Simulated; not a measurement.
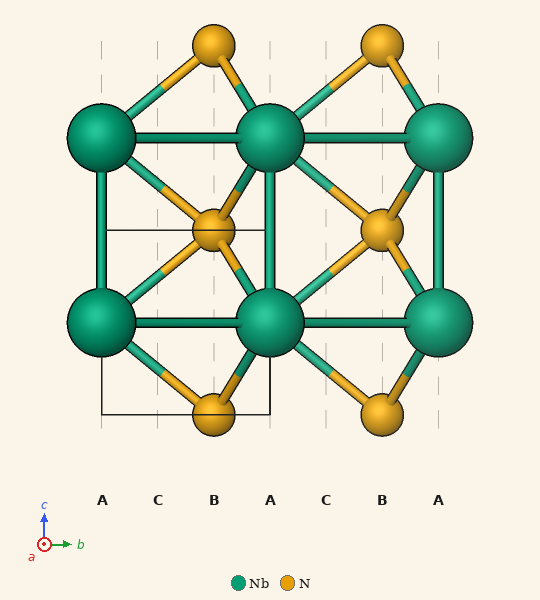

The picture looks along a close-packed row of the hexagonal mesh; c points upwards. The dashed lines mark the three columns A (0, 0), B (1/3, 2/3) and C (2/3, 1/3). The sequence starts with the first layer at or above the cell's origin.

System NbN; source of the atomic positions: a calculation's input that goes back to an entry of the Crystallography Open Database (an earlier step may have relaxed or displaced it).

Q: Read off the stacking sequence over one period.

A: N(B) – Nb(A) (two layers in 2.79 Å).

Time and hardware: the PBE single point behind this (18 atoms in its input) took 8 s (wall time) on 4 threads (processor not recorded). The program was a development build.
